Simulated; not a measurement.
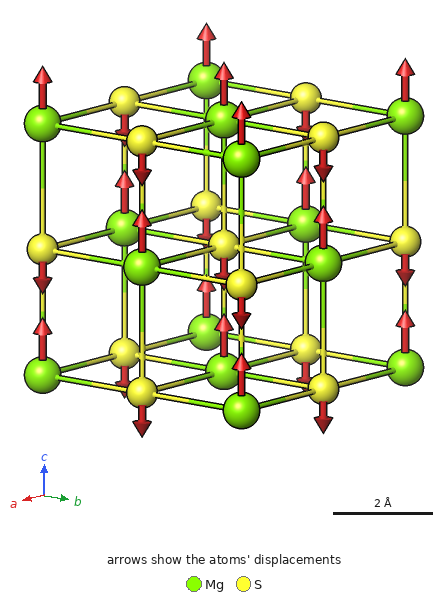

One vibrational mode of crystalline MgS at the zone centre. The red arrows are the displacements of the atoms (eigenvector over the root of the mass), of arbitrary overall length and sign. Style: ball-and-stick. Shown: the conventional cell (4 times the calculation's cell), from a free direction. Lengths and directions refer to the drawn axes.

These are results of DFT PBE, scalar-relativistic, plane waves, PAW, not measurements.

Input file:
```yaml
crystal:
  lattice:
    - [0.0, 2.6148576661, 2.6148576661]
    - [2.6148576661, 0.0, 2.6148576661]
    - [2.6148576661, 2.6148576661, 0.0]
  atoms:
    - { symbol: Mg, position: [0.0, 0.0, 0.0] }
    - { symbol: S, position: [0.5, 0.5, 0.5] }
basis:
  ecutwfc: 420
kpoints:
  mp_grid: { grid: [8, 8, 8] }
hamiltonian:
  xc: pbe
scf:
  occupations: { method: fixed }
output:
  eigenvalues: true
phonons:
  method: dfpt
  dielectric: true
  rigid_motions: translations
  eigenvectors: true
  qmesh: [4, 4, 4]
  temperatures: { t_max: 1000, t_step: 100 }
  qpath:
    path:
      - [[0.0, 0.0, 0.0], [0.5, 0.0, 0.5], [0.625, 0.25, 0.625]]
      - [[0.375, 0.375, 0.75], [0.0, 0.0, 0.0], [0.5, 0.5, 0.5], [0.5, 0.25, 0.75], [0.5, 0.0, 0.5]]
    npoints: 8
```

Launched with:
```bash
dft run input.yaml --threads 1 --pin off --max-ram 2560MiB --backend cpu --events-out ev --progress --plain --runs-dir out
```

Frequencies are those without the non-analytic (LO–TO) term.

What mode is this, and where does it lie in the spectrum?

Answer. This is the T₁u mode (triply degenerate; one member of the set is drawn) at 224 cm⁻¹, the only optical level, infrared-active by symmetry. The Mg sublattice moves against the S sublattice, along c; it stretches short Mg–S bonds (2.61 Å); the kinetic energy is shared as Mg 57 %, S 43 %. Its infrared intensity is 28 (D/Å)²/amu for the set. The value is the transverse one; the longitudinal partner lies at 389 cm⁻¹.

The PBE phonon run behind this took 99 s of wall time on one thread of Intel Xeon 6975P-C (Granite Rapids), with a peak memory of 0.83 GiB. The host was shared, so the time is rough. The program was a development build.
